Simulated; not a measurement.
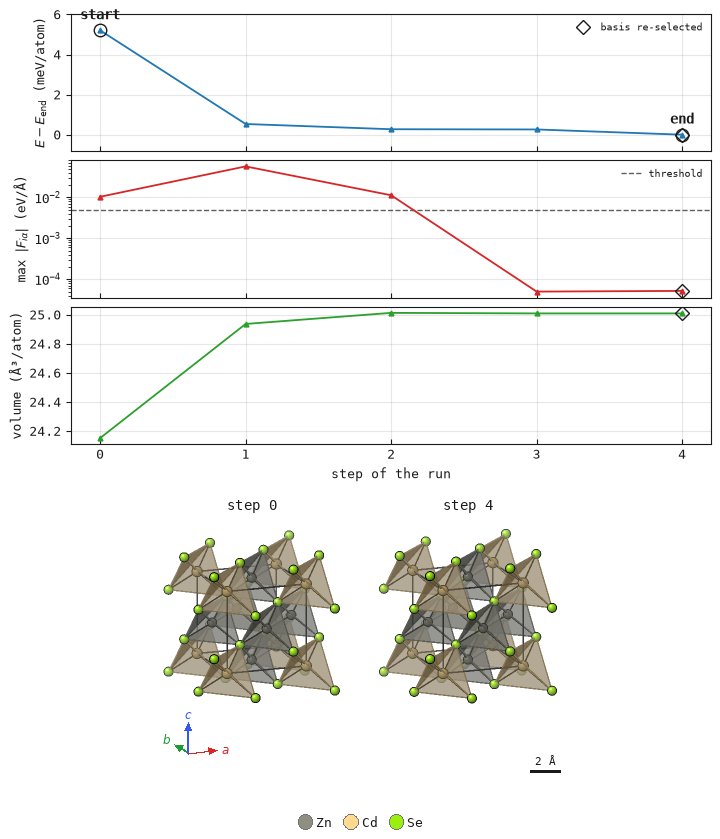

First and last geometry of a relaxation of a crystal of Zn₃CdSe₄ (set up in P-43m), with the history of the run. Style: polyhedral. Shown: the cell of the calculation, slightly off an axis.

Method: DFT PBE, scalar-relativistic, plane waves, PAW.

Input file:
```yaml
crystal:
  lattice:
    - [5.78112559, 0.0, 0.0]
    - [0.0, 5.78112559, 0.0]
    - [0.0, 0.0, 5.78112559]
  atoms:
    - { symbol: Zn, position: [0.0, 0.5, 0.5] }
    - { symbol: Zn, position: [0.5, 0.5, 0.0] }
    - { symbol: Zn, position: [0.5, 0.0, 0.5] }
    - { symbol: Cd, position: [0.0, 0.0, 0.0] }
    - { symbol: Se, position: [0.73849772, 0.73849772, 0.26150228] }
    - { symbol: Se, position: [0.73849772, 0.26150228, 0.73849772] }
    - { symbol: Se, position: [0.26150228, 0.73849772, 0.73849772] }
    - { symbol: Se, position: [0.26150228, 0.26150228, 0.26150228] }
basis:
  ecutwfc: 420
kpoints:
  mp_grid: { grid: [6, 6, 6] }
hamiltonian:
  xc: pbe
scf:
  occupations: { method: gaussian, width: 0.02 }
output:
  forces: true
  stress: true
  eigenvalues: true
relax:
  adjacent_minimum: "off"
  f_tol: 0.005
  max_steps: 80
  cell: { stress_tol: 0.05 }
```

Command:
```bash
dft run input.yaml --threads 2 --pin off --max-ram 5120MiB --backend cpu --events-out ev --progress --plain --runs-dir out
```

> Read the history and describe the run.

It converged. The energy falls by 5.2 meV per atom in 3 accepted moves (4 points after the start). Largest force component: 0.01 eV/Å at the start, under 0.0001 eV/Å at the end. Pressure: 2.00 GPa at the start and 0.00 GPa at the end. At 1 point the geometry stayed and the basis and grid were re-selected for the new cell (energy shift of 0.3 meV per atom at most each time). No atom moves by more than 0.005 Å relative to the cell. The drawn cell changes as follows: a = b = c 5.781 → 5.849 Å (+1.2 %); the volume changes by +3.5 %. Near-neighbour distances that change, for instance: Zn1–Se5 2.467 → 2.497 Å, Cd4–Se5 2.618 → 2.645 Å. The space group stays P-43m (No. 215). Cost: 27 s on 2 threads of AMD EPYC 9R45 96-Core Processor (Zen 5) (shared host), peak memory 0.63 GiB.
